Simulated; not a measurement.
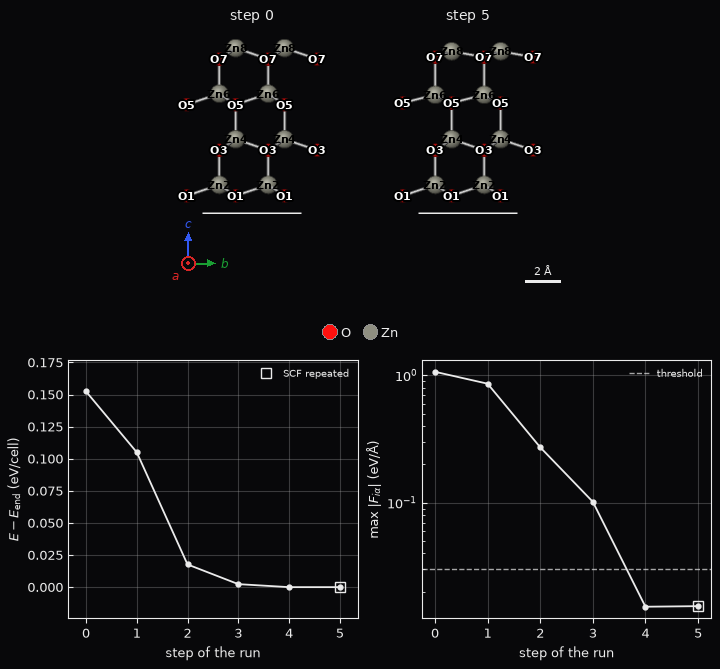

First and last geometry of a constrained relaxation of a slab of composition ZnO (cut from the P6_3mc phase), with the history of the run. The picture is a ball-and-stick view of the 2 × 2 repeat of the cell, outlined in the plane, without the vacuum, seen along the a axis.

Case: clean slab, lower half held. The slab is the (0 0 1) face of ZnO. 4 atoms are held fixed.

Level of theory: DFT PBEsol, scalar-relativistic, plane waves, PAW.

Input
```yaml
crystal:
  lattice:
    - [3.2300235105, 0.0, 0.0]
    - [-1.6150117552, 2.7972824149, 0.0]
    - [0.0, 0.0, 25.4527337104]
  atoms:
    - { symbol: O, position: [0.3333333333, 0.6666666667, 0.3339523407] }
    - { symbol: Zn, position: [0.6666666667, 0.3333333333, 0.3587546982] }
    - { symbol: O, position: [0.6666666667, 0.3333333333, 0.4363833277] }
    - { symbol: Zn, position: [0.3333333333, 0.6666666667, 0.4611856852] }
    - { symbol: O, position: [0.3333333333, 0.6666666667, 0.5388143148] }
    - { symbol: Zn, position: [0.6666666667, 0.3333333333, 0.5636166723] }
    - { symbol: O, position: [0.6666666667, 0.3333333333, 0.6412453018] }
    - { symbol: Zn, position: [0.3333333333, 0.6666666667, 0.6660476593] }
basis:
  ecutwfc: 420
kpoints:
  mp_grid: { grid: [9, 9, 1] }
hamiltonian:
  xc: pbesol
scf:
  occupations: { method: gaussian, width: 0.05 }
output:
  forces: true
  eigenvalues: true
  write_density: true
  write_potential: true
  elf: true
  volumetric_format: npy
relax:
  adjacent_minimum: "off"
  f_tol: 0.03
  max_steps: 70
  constraints: [{ sites: [0, 1, 2, 3] }]
efield:
  axis: 3
  dipole_correction: true
  ramp_width: 0.04
```

Command:
```bash
dft run input.yaml --threads 2 --pin off --max-ram 5120MiB --backend cpu --events-out ev --progress --plain --runs-dir out
```

**Read the history and describe the run.**

It converged. After 4 accepted moves (5 points after the start) the energy has fallen by 0.152 eV per cell of the calculation. The largest force component left free by the constraints goes from 1.1 to 0.015 eV/Å. 1 step only repeated the SCF at the same geometry. Zn8 moves most: 0.18 Å along the normal (−c). Largest moves by element: Zn 0.18 Å, O 0.11 Å. The cell doesn't change. Some distances before and after: Zn6–O7 1.976 → 2.151 Å, Zn4–O5 1.976 → 2.074 Å, O7–Zn8 1.969 → 1.895 Å, O5–Zn6 1.969 → 1.923 Å. Among the angles between lasting bonds that change: Zn6–O7–Zn8 108.7° → 100.2°, Zn8–O7–Zn8 110.2° → 117.0°, O7–Zn8–O7 110.2° → 117.0°.

Time and hardware: a run of the PBEsol relaxation behind this (8 atoms in its input) took 55 s of wall time on 2 threads of Arm Neoverse V1, with a peak memory of 0.5 GiB. The host was shared, and the program was a development build.
